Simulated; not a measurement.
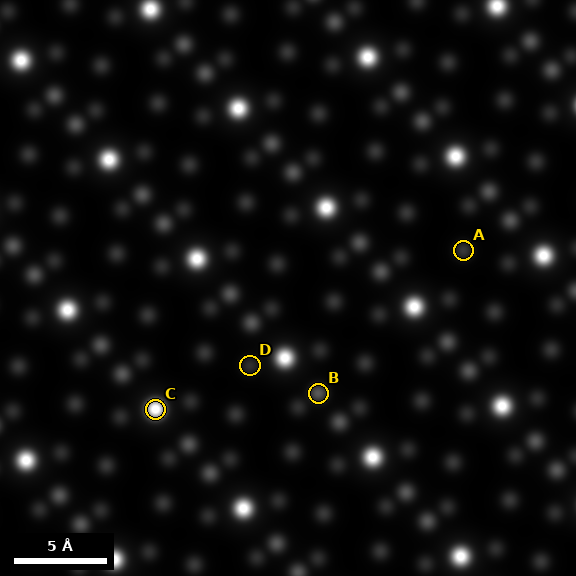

Z-contrast image of K2ThCu2S4 (C2/m, No. 12) along [010]. Simulated incoherent Z contrast: every atom adds Z^1.6 spread by a probe of 0.67 Å full width; channelling and multiple scattering are left out. The probe carries 15 % of its weight in a tail 2.5 times as wide. The display is stretched by a gamma of 0.65; percentages refer to the linear signal. Structure: coordinates from a relaxation at fixed volume with DFT PBEsol, scalar-relativistic, plane waves, PAW.

```yaml
crystal:
  lattice:
    - [14.35604, 0.00000, 0.00000]
    - [0.00000, 3.96194, 0.00000]
    - [-2.57234, 0.00000, 7.08121]
  atoms:
    - { symbol: K, position: [0.63781, 0.50000, 0.56681] }
    - { symbol: K, position: [0.86219, 0.00000, 0.43319] }
    - { symbol: Th, position: [0.00000, 0.00000, 0.00000] }
    - { symbol: Cu, position: [0.81971, 0.50000, 0.01203] }
    - { symbol: Cu, position: [0.68029, 0.00000, 0.98797] }
    - { symbol: S, position: [0.97676, 0.50000, 0.23964] }
    - { symbol: S, position: [0.52324, 0.00000, 0.76036] }
    - { symbol: S, position: [0.70331, 0.50000, 0.17275] }
    - { symbol: S, position: [0.79669, 0.00000, 0.82725] }
    - { symbol: K, position: [0.13781, 0.00000, 0.56681] }
    - { symbol: K, position: [0.36219, 0.50000, 0.43319] }
    - { symbol: Th, position: [0.50000, 0.50000, 0.00000] }
    - { symbol: Cu, position: [0.31971, 0.00000, 0.01203] }
    - { symbol: Cu, position: [0.18029, 0.50000, 0.98797] }
    - { symbol: S, position: [0.47676, 0.00000, 0.23964] }
    - { symbol: S, position: [0.02324, 0.50000, 0.76036] }
    - { symbol: S, position: [0.20331, 0.00000, 0.17275] }
    - { symbol: S, position: [0.29669, 0.50000, 0.82725] }
```

### Which atoms make up the marked columns?

A: K (1 K per 3.96 Å along the beam; about 10 % of the brightest peak). B: Cu (1 Cu per 3.96 Å along the beam; about 15 % of the brightest peak). C: Th (1 Th per 3.96 Å along the beam; the brightest kind). D: S (1 S per 3.96 Å along the beam; about 5 % of the brightest peak). Brightness is counted from the darkest point of the image.

Cost: the PBEsol fixed-volume relaxation behind this (9 atoms in its input) needed 19 s of wall time on 8 threads of Arm Neoverse V2. The command was `dft run input.yaml --threads 8 --pin off --max-ram 12288MiB --backend cpu --events-out ev --progress --plain --runs-dir out`. The host was shared with other jobs. The program was a development build.
